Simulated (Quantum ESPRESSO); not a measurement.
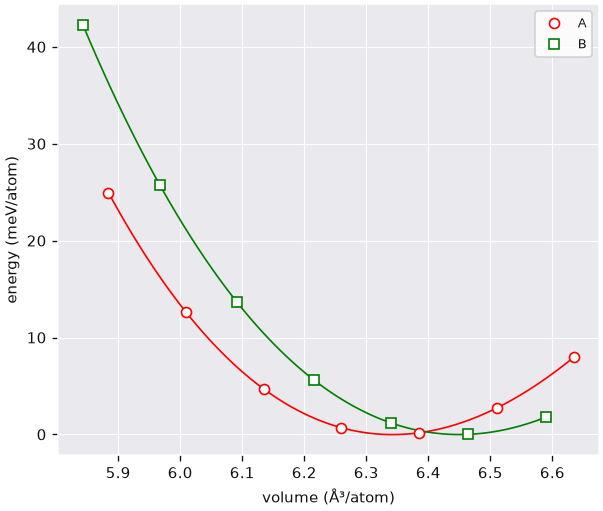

The figure compares two calculations of the energy against volume, each curve from its own zero. The first is for NiH, space group Fm-3m (No. 225).

The cell holds 2 atoms.

How it was computed, with Quantum ESPRESSO 7.5: plane-wave DFT, collinear spins; energies at scaled volumes of the given cell, shape and fractions fixed, counted from the fit's minimum, third-order Birch-Murnaghan fit. Level: PBE, collinear spin.

k mesh 12×12×12; occupations Fermi–Dirac; smearing width 0.05 eV; potentials SSSP 1.3 efficiency PBE; wave cutoff 816.3 eV; density cutoff 6531 eV.

In the second, Ni is replaced by Co on all its sites, which gives CoH in the same structure.

**Which of A and B is the second calculation, and what did the change do?**

A. The equilibrium volume falls from 6.45 to 6.34 Å³/atom (−1.7 %) and the bulk modulus rises from 198 to 208 GPa (+5.1 %).

V0 and the bulk modulus come from third-order Birch–Murnaghan fits.

Of two timed runs behind this (PBE equation of state; inputs of 2 atoms), the shorter took 2.2 min of wall time and the longer 3.4 min, on one thread of Arm Neoverse V1 or Intel Xeon 6975P-C (Granite Rapids). Launch command: `OMP_NUM_THREADS=1 pw.x -in pw.in > pw.out`. The hosts were shared with other jobs, which can slow a run.
